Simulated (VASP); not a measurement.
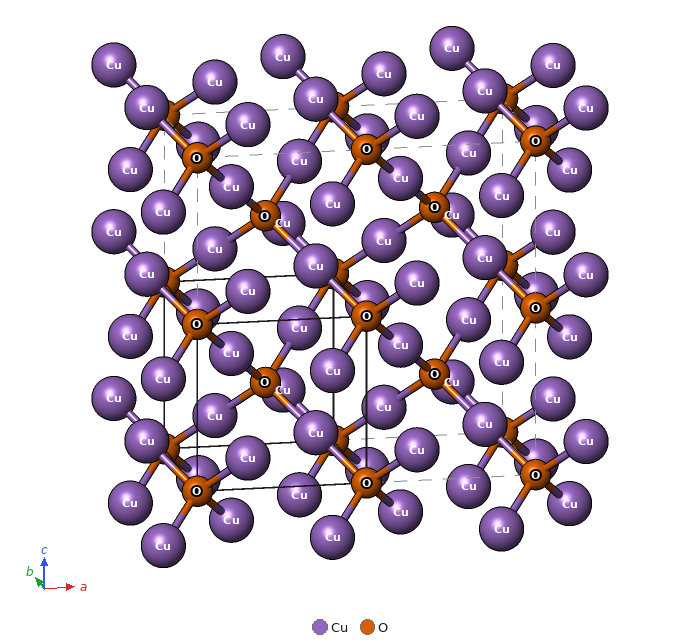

The compound is Cu2O (space group Pn-3m, No. 224), taken as coordinates from a relaxation with VASP 6.6.1, VASP Kohn-Sham DFT of a periodic cell, optB88-vdW, VASP PAW PBE potentials, recommended.

Bonds are taken as Cu–O below 2.1 Å; no other contact counts. Atoms with one bond or none are removed and atoms with two bonds are replaced by edges, until no such atom is left.

What kind of net remains, and which atoms are its nodes?

A uninodal 4-connected, three-periodic net: O is a 4-connected node. Cu becomes part of the edges.

Which named net is it?

It is the dia net, known from diamond, zinc blende and cristobalite.

Is the net interpenetrated?

Two identical nets interpenetrate without a bond between them.

Give the first ten terms of the coordination sequence (nodes one, two, three … edges away).

O: 4, 12, 24, 42, 64, 92, 124, 162, 204, 252.

The simplified net, drawn on the atoms' positions. Nodes are coloured by element. Edges to nodes outside the piece are drawn as stubs.

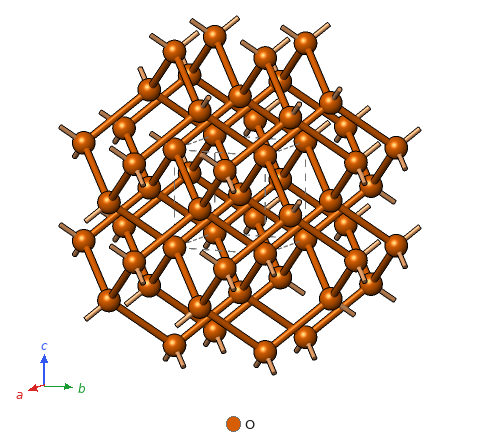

The optB88-vdW cell relaxation behind this (6 atoms in its input) took 5.4 min (wall time) on one MPI rank of Intel Xeon Platinum 8375C (Ice Lake). The command was `mpirun -np 1 vasp_std > vasp.out`. The host was shared, so the time is rough.
